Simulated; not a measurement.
System: LaB₂Rh₃ (space group P6/mmm).

Method: plane-wave density functional theory, PAW datasets, Gaussian smearing 0.05 eV: equation of state, the given cell scaled in volume with shape and atoms relaxed at each volume; third-order Birch-Murnaghan fit. All runs: no spin polarisation.

- PAW set: soft_2
- k mesh: 6×6×10
- symmetry use: detected

Settings that differ: r2SCAN: wave cutoff 500 eV; PBE: wave cutoff 420 eV; V(given) differs: r2SCAN 13.64 Å³/atom, PBE 13.81 Å³/atom.

Describe the result: the pressure against V/V(given), with one curve for each functional. The cases: r2SCAN; PBE.

The fitted equilibrium volumes, smallest first, are r2SCAN 13.64, PBE 13.81 Å³/atom. The fitted bulk moduli, smallest first, are PBE 197, r2SCAN 208 GPa. For r2SCAN, the pressure falls from 9.3 GPa at V/V(given) 0.96 to −12.1 GPa at 1.07, and changes sign near 1.00. For PBE, the pressure falls from 12.7 GPa at V/V(given) 0.945 to −15.2 GPa at 1.100, and changes sign near 1.000.

r2SCAN:
```tsv
V/V(given)	pressure (GPa)
0.96	9.3
0.98	4.4
1.00	0.0
1.02	-4.0
1.04	-7.5
1.07	-12.1
```

PBE:
```tsv
V/V(given)	pressure (GPa)
0.945	12.7
0.960	8.8
0.980	4.2
1.000	0.0
1.020	-3.7
1.040	-7.1
1.070	-11.5
1.100	-15.2
```

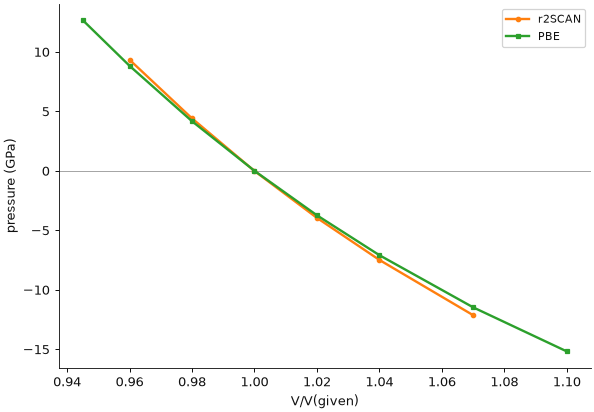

Wall times with 6 atoms in the input, where recorded: PBE fixed-volume relaxation (7 runs), 6.6 to 8 s each; r2SCAN fixed-volume relaxation (5 runs), 17 to 20 s each; PBE single point, 20 s; r2SCAN single point, 36 s. They ran on 4 threads of Arm Neoverse V1 or Arm Neoverse V2. Each time covers all that its run computed. The hosts were shared, and the program was a development build.
